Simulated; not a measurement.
**WN: density, localisation and related maps**

```xyz
2
Lattice="2.8436 0.0000 0.0000 -1.4218 2.4626 0.0000 0.0000 0.0000 2.8732" Properties=species:S:1:pos:R:3 pbc="T T T"
W     0.0000    1.6418    1.4366
N     0.0000    0.0000    0.0000
```

Space group P-6m2; computed without spin polarisation.

Method: DFT PBEsol, scalar-relativistic, plane waves, PAW.

The density is the valence pseudo-density of a PAW calculation; it isn't the true density close to the nuclei.

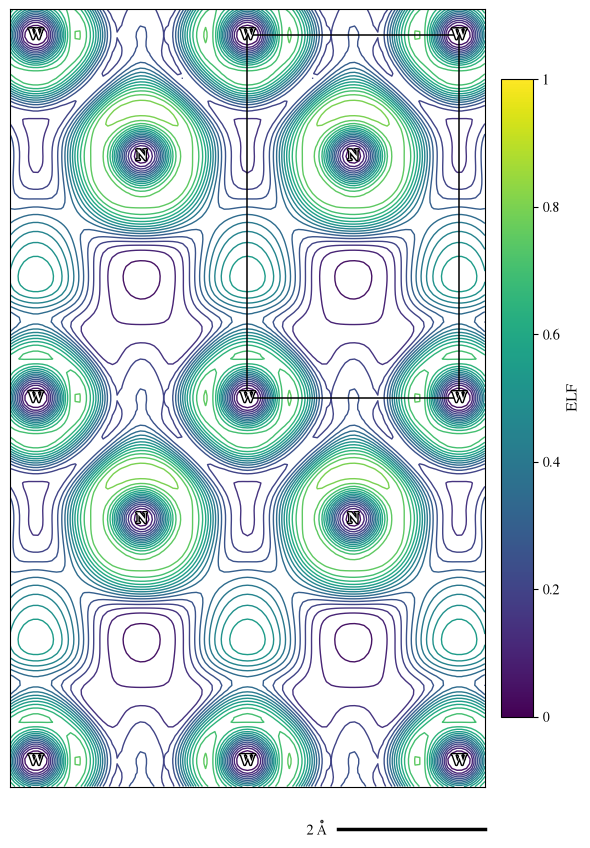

Figure 1. Electron localisation function on the (110) plane of the conventional cell.

Read the bonding off the picture.

Answer. The plane passes through W and N nuclei. W–N (2.18 Å): the ELF peaks at about 0.80 in the valence shell of N, 0.7 Å from its nucleus, and is about 0.25 at the midpoint. W–W (2.87 Å): the ELF is about 0.25 at the midpoint (no localised pair shows between them). The features right at W lie inside the PAW spheres, where the map follows smoothed inner orbitals and isn't to be read closely.

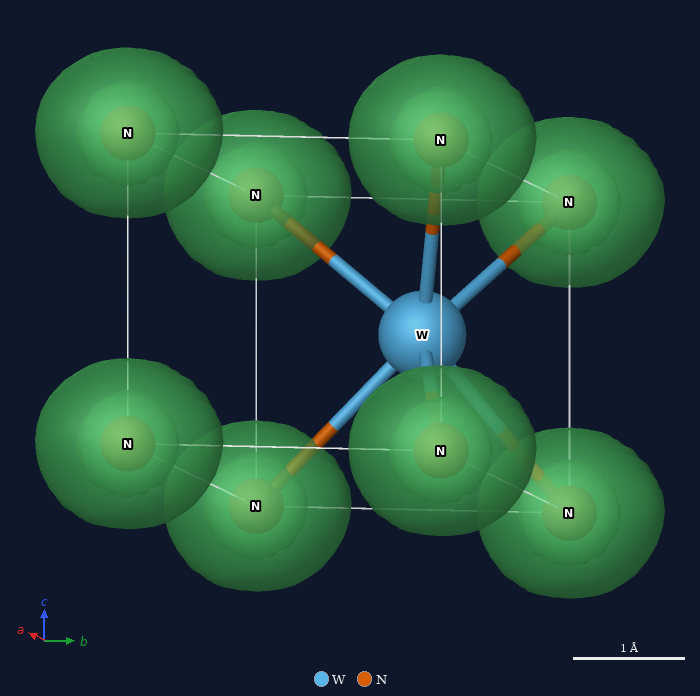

Figure 2. Isosurface of the electron localisation function at 0.7 (green), seen at an oblique angle. Core shells and regions of very low density are left out. Sticks mark near contacts.

Identify the bonds, lone pairs and shells in this picture.

Answer. The ELF exceeds this value in one region wrapped around N (its valence shell), counted in one cell of 2 atoms. Any copies at cell faces, edges or corners count once.


 W–W (2.84 Å): the ELF is about 0.35 at the midpoint.

Does the calculation give a band gap?

Answer. It has no gap at the Fermi level in this calculation; for some compounds with open d or f shells that is a failure of the functional, or of the magnetic order tried, and not a property.

A run of the PBEsol cell relaxation behind this (2 atoms in its input) took 78 s (wall time) on one thread of Arm Neoverse V1, with a peak memory of 0.39 GiB. Launch command: `dft run input.yaml --threads 1 --pin off --max-ram 2560MiB --backend cpu --events-out ev --progress --plain --runs-dir out`. The host was shared, so the time is rough. The program was a development build.
